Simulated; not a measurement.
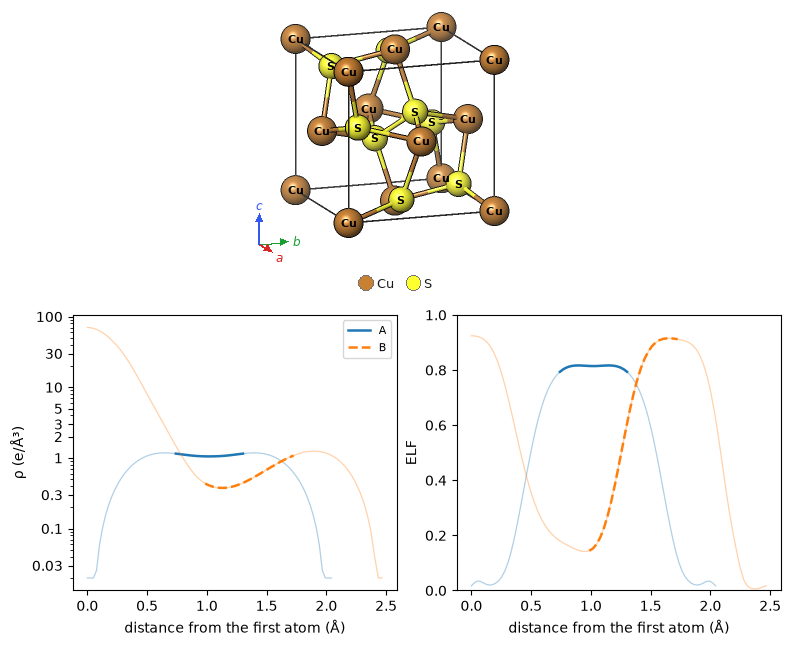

*CuS2. Valence charge density (pseudo) and electron localisation function along straight lines between neighbouring atoms. Thin, pale parts lie inside the atomic spheres. The structure is drawn too.*

Space group Pa-3; computed without spin polarisation.

Level of theory: DFT PBE, scalar-relativistic, plane waves, PAW.

Core electrons are frozen (PAW), and the valence fields are smoothed inside the atomic spheres.

> Which curve belongs to which contact (Cu–S and S–S)? The first atom named is at distance zero.

Curve A: S–S (2.04 Å): the density is about 1.1 e/Å³ at the midpoint; the ELF peaks at about 0.80 between the atoms. Curve B: Cu–S (2.47 Å): ρ at the midpoint is about 0.4 e/Å³; the ELF peaks at about 0.90 in the valence shell of S, 0.8 Å from its nucleus, and is about 0.45 at the midpoint.

The PBE cell relaxation behind this (12 atoms in its input) took 52 s on 8 threads (processor not recorded). Launch command: `dft run input.yaml --threads 8 --pin off --max-ram 22528MiB --backend cpu --events-out ev --progress --plain --runs-dir out`. The program was a development build.
